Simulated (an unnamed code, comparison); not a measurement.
System: MgNiGe (orthorhombic TiNiSi type), space group Pnma (No. 62).

Method: density functional and related methods for the ideal system with static nuclei, beside a published experiment (unnamed code).

measurement temperature 300 K; method PBE; wave cutoff 420 eV; k mesh 6x10x6.

The measurement: X-ray diffraction; bulk crystal.

What does the calculation give for the comparison of calculated and measured values of the lattice constant? The cases: a; b; c.

The mean deviation, computed less measured, is 0.019 Å and the mean absolute deviation 0.020 Å. The values, computed (measured): a 6.502 (6.474); b 4.101 (4.072); c 6.941 (6.943).

```
value  computed lattice constant (Å)  measured
    a                          6.502     6.474
    b                          4.101     4.072
    c                          6.941     6.943
```

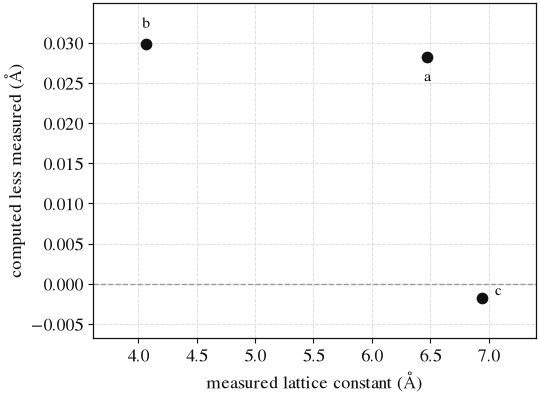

The deviations are plotted against the measured values.

Timing: 6 of the runs behind this (unnamed code; inputs of 12 atoms) took 4.8 s to 3.1 min of wall time each (median 95 s), on 4 threads of Intel Xeon Platinum 8559C (Emerald Rapids). The hosts were shared, so the times are rough. The unnamed code was a development build.
